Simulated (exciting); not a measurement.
# Cu: 7 runs along one coordinate

System: Cu (Fm-3m, 1 atom in the cell).
Method: Kohn-Sham DFT of a periodic cell, PBEsol, all-electron LAPW+lo, shipped species files, no spin polarisation (exciting sodium).

The 7 runs differ only in the geometry, by an even scaling of the cell at fixed fractional positions. The structure derives from an entry of the Crystallography Open Database.

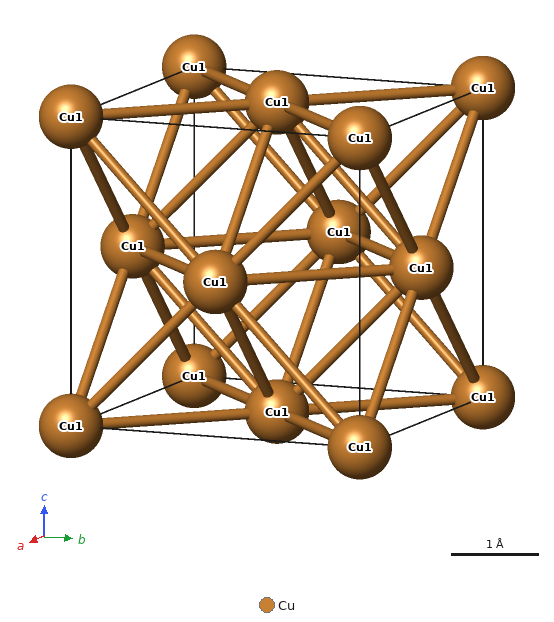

Figure 1. The structure of run 4 (ball-and-stick view of the cell 4 times as large as that of the calculation, set on its symmetry axes, seen slightly off an axis; atoms are numbered from 1 in the order of the input). An atom can appear more than once, as a periodic image.

### Input of run 4
```
<input>
  <title>Cu</title>
  <structure speciespath="./" tshift="false">
    <crystal scale="1">
      <basevect>0.000000000000 3.415679970261 3.415679970261</basevect>
      <basevect>3.415679970261 0.000000000000 3.415679970261</basevect>
      <basevect>3.415679970261 3.415679970261 0.000000000000</basevect>
    </crystal>
    <species speciesfile="Cu.xml" rmt="2">
      <atom coord="0.000000000000 0.000000000000 0.000000000000"/>
    </species>
  </structure>
  <groundstate do="fromscratch" ngridk="13 13 13" rgkmax="9" gmaxvr="14" lmaxapw="10" lmaxmat="10" lmaxvr="8" xctype="GGA_PBE_SOL" stype="Fermi Dirac" swidth="0.00183747" nempty="12" ValenceRelativity="iora*" epsengy="1e-05" epspot="1e-05" maxscl="60" tforce="true" outputlevel="normal"/>
</input>
```

Command:
```bash
OMP_NUM_THREADS=1 exciting_smp
```

Lattice vectors (Å) and fractional positions of run 4:
```
   0.000000    1.807500    1.807500
   1.807500    0.000000    1.807500
   1.807500    1.807500    0.000000
Cu  0.000000  0.000000  0.000000
```

Run 2 has the same physical settings and fractional positions; its lattice vectors (Å) are:
```
   0.000000    1.783071    1.783071
   1.783071    0.000000    1.783071
   1.783071    1.783071    0.000000
```

### Results, with one run withheld

```csv
run,volume per atom (Å³),"free energy per atom, from the lowest run given (meV)"
1,11.102,0.00
2,11.338,?
3,11.574,0.66
4,11.810,8.12
5,12.047,19.62
6,12.283,34.50
7,12.519,52.66
```

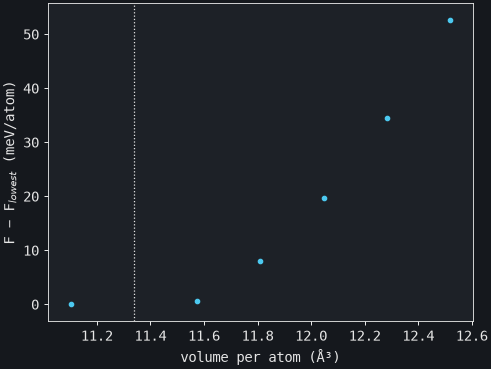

Figure 2. Free energy per atom of the runs given; the dotted line marks run 2.

Fit the runs given and predict run 2.

A cubic polynomial in V^(−2/3) (the Birch–Murnaghan form), fitted to the 6 runs given, misses them by at most 0.05 meV per atom. With x = V^(−2/3) − 0.19214 Å⁻², it reads F = 10.798 − 4147.1 x + 3.2499e+05 x² + 7.7161e+05 x³ (meV per atom). At run 2 it gives −2.22 meV per atom, and the run itself gives −2.28. The fit has its minimum at 11.317 Å³ per atom, where V d²F/dV² gives 168 GPa: the bulk modulus at this level, since symmetry fixes the shape and the positions.

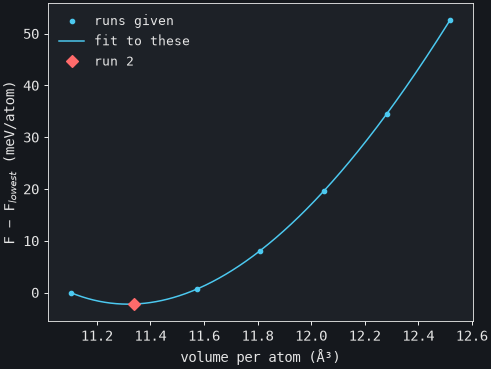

Figure 3. The fit and the withheld run.

### Some lines of the output (run 2)
```
[...]
 DOS at Fermi energy (states/Ha/cell)       :         8.83822211
 Absolute change in total energy   (target) :  0.118667E-02  ( 0.100000E-04)
 Total energy                               :     -1653.69455203
 DOS at Fermi energy (states/Ha/cell)       :         8.83821067
 Absolute change in total energy   (target) :  0.140894E-03  ( 0.100000E-04)
 Total energy                               :     -1653.69456202
 Fermi energy                               :         0.31720515
 DOS at Fermi energy (states/Ha/cell)       :         8.83821768
 Absolute change in total energy   (target) :  0.999300E-05  ( 0.100000E-04)
 Total energy                               :     -1653.69455977
 DOS at Fermi energy (states/Ha/cell)       :         8.83821582
 Absolute change in total energy   (target) :  0.225100E-05  ( 0.100000E-04)
 Total energy                               :     -1653.69455989
 DOS at Fermi energy (states/Ha/cell)       :         8.83821584
```

Wall-clock times: PBEsol equation of state (6 runs), 37 to 49 s each; PBEsol single point, 48 s. They ran on one thread of Intel Xeon Platinum 8175M (Skylake/Cascade Lake). The times give a sense of scale, and aren't a controlled comparison. The hosts were shared with other jobs, which can slow a run.
